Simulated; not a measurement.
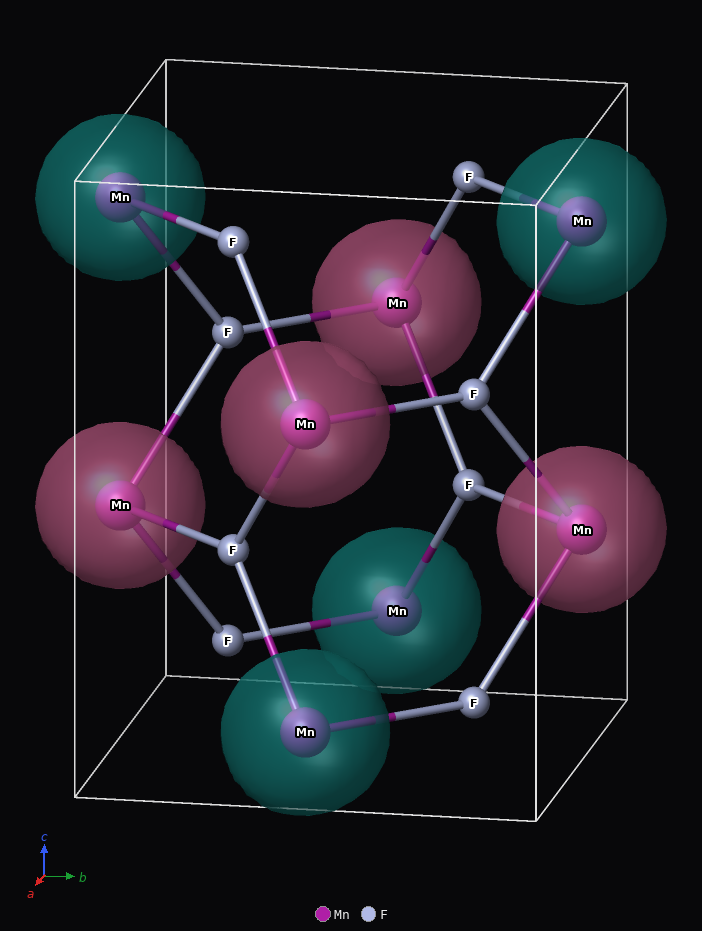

The picture shows: MnF2. Isosurfaces of the magnetisation density (up minus down) at +0.3 (teal) and −0.3 e/Å³ (pink), seen slightly off an axis. Sticks mark near contacts.

Space group P4₂/mnm; spin-polarised.

The calculation used DFT HSE06, scalar-relativistic, plane waves, PAW.

The density is the valence pseudo-density of a PAW calculation; it isn't the true density close to the nuclei.

**Which atoms carry the moments, and with what signs?**

The spin density sits on Mn: +4.3 μB (×2) and −4.3 μB (×2) in one cell of 12 atoms: antiferromagnetic in this solution, which needn't be the ground state, with every nearest magnetic neighbour opposed. The cell of the calculation (12 atoms) carries 0.0 μB of net spin moment.

Time and hardware: the HSE06 single point behind this (12 atoms in its input) took 95 s of wall time on 8 threads of Intel Xeon Platinum 8488C (Sapphire Rapids), with a peak memory of 2.9 GiB. The host was shared, and the program was a development build.
